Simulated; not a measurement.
# C (Diamond): the cost of one run

Program: an electronic-structure code, driven from Python. Level of theory: DFT PBE, plane waves, PAW. These are calculated values, not measurements.

## 1. Starting point

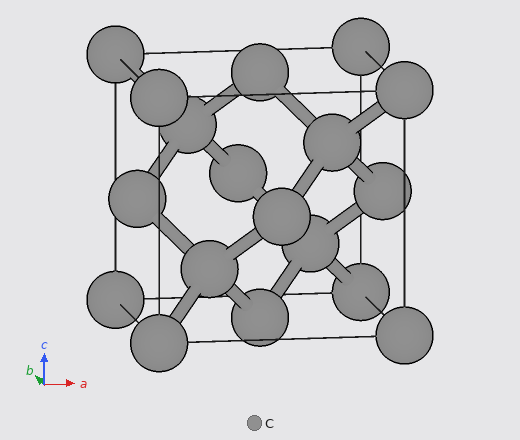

The structure that the script starts from, seen slightly off an axis (carbon grey). The cell is the conventional one. Atoms on cell faces are repeated.

The script holds or builds the structure itself.

## 2. The script

Input file strain_c.py:

```python
# -*- coding: utf-8 -*-
from dataclasses import dataclass
import warnings

import dft as az
import matplotlib.pyplot as plt
import numpy as np


@dataclass
class Settings:
    functional: str = "pbe"
    filling: str = "fermi_dirac"
    sigma: float = 0.02
    cutoff_ev: int = 520
    mesh: tuple[int, ...] = (10, 10, 10)


settings = Settings()

vectors0 = np.array([
    [0.0, 1.78337, 1.78337],
    [1.78337, 0.0, 1.78337],
    [1.78337, 1.78337, 0.0],
])
sites = [
    ("C", (0.0, 0.0, 0.0)),
    ("C", (0.25, 0.25, 0.25)),
]


def make_crystal(cell):
    crystal = az.Crystal(lattice=az.Lattice.of(cell))
    for symbol, position in sites:
        crystal = crystal.atom(symbol, position)
    return crystal

warnings.simplefilter("ignore", az.DeckWarning)

values = np.linspace(-0.02, 0.02, 7)
energies = []
for d in values:
    strain = np.diag([0, 0, d])
    cell = vectors0 @ (np.eye(3) + strain)
    calc = (
        make_crystal(cell).calculation()
        .functional(settings.functional)
        .occupations(settings.filling, width=settings.sigma)
        .basis(settings.cutoff_ev)
        .kpoints(*settings.mesh)
        .stress()
    )
    summary = calc.run(threads=1, backend="cpu").report
    energies.append(summary["free_energy_ev"] / len(sites))
    s = summary["stress_gpa"]
    print(f"d = {d:+.4f}  stress xx yy zz xy (GPa, compression positive): {s[0][0]:8.3f} {s[1][1]:8.3f} {s[2][2]:8.3f} {s[0][1]:8.3f}")
energies = np.array(energies)

for value, e in zip(values, energies):
    print(f"strain {value:7.3f}   E - Emin = {1000 * (e - energies.min()):9.3f} meV/atom")
plt.figure(figsize=(4.5, 3))
plt.plot(values, 1000 * (energies - energies.min()), "o-")
plt.xlabel("strain")
plt.ylabel("meV/atom")
plt.tight_layout()
plt.savefig("strain.png", dpi=100)
curvature = 2 * np.polyfit(values, energies, 3)[1]
volume = abs(np.linalg.det(vectors0)) / len(sites)
print(f"d2E/dd2 over the volume: {curvature / volume * 160.21766:.1f} GPa")
```

## 3. The input behind the calls

The engine receives this input (first run):

```yaml
crystal:
  lattice:
    - [0.0, 1.78337, 1.7477025999999998]
    - [1.78337, 0.0, 1.7477025999999998]
    - [1.78337, 1.78337, 0.0]
  atoms:
    - { symbol: C, position: [0.0, 0.0, 0.0] }
    - { symbol: C, position: [0.25, 0.25, 0.25] }
basis:
  ecutwfc: 520.0
kpoints:
  mp_grid:
    grid: [10, 10, 10]
hamiltonian:
  xc: pbe
scf:
  occupations:
    method: fermi_dirac
    width: 0.02
output:
  stress: true
```

## 4. Running it

The run is started by

```bash
$ python strain_c.py
```

Q: Estimate wall time and peak memory on 1 thread of Arm Neoverse V1, shared host.

About 7.1 s, with a peak of 0.37 GiB.
